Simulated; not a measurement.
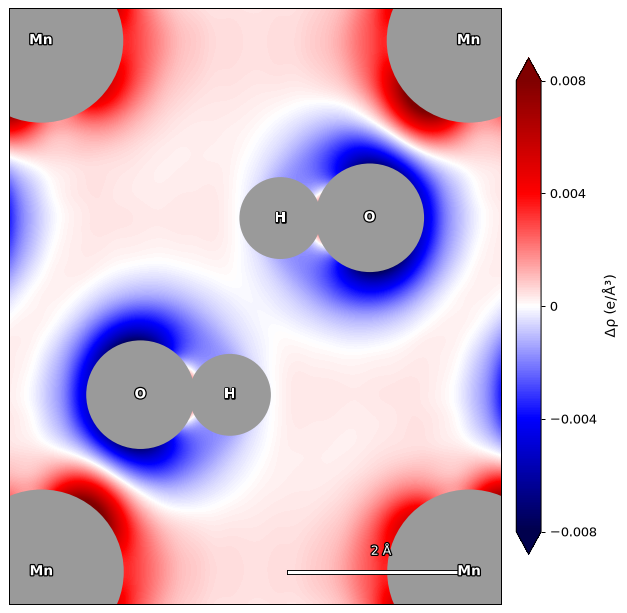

MnH₂O₂: difference of two self-consistent densities at the same geometry, ρ(PBE) − ρ(PBE+U), on the (110) plane of the conventional cell. Grey discs cover the cores, where the PAW densities can't be compared. Cores are masked to 0.9 Å (Mn), 0.4 Å (H) and 0.6 Å (O).

Space group Cm; spin-polarised. The cell comes from a database of computed structures, not from a measurement.

Both runs: unnamed code, scalar-relativistic, plane waves and PAW, same cutoff, k-points and PAW files (made with PBE). Effective U: 3.9 eV on Mn d.

Question: What differs between the two levels of theory?

Answer: Against PBE+U, and outside the masked cores, the largest gain lies at the edge of the masked core of Mn, and the largest loss lies at the edge of the masked core of O.
Bader charges are Mn +1.53, H +0.55 and O −1.31 e with PBE+U and Mn +1.49, H +0.55 and O −1.29 e with PBE.
At this volume the pressure is 6 GPa with PBE+U and 4 GPa with PBE.
The gap on the mesh is 1.65 eV with PBE+U and 0.58 eV with PBE.
The integrated |spin density| goes from 5.0 to 5.0 μB in the cell of the calculation.

Run times: 98 s (PBE) and 100 s (base cell), on 2 threads of Arm Neoverse N1, with other jobs on the host.
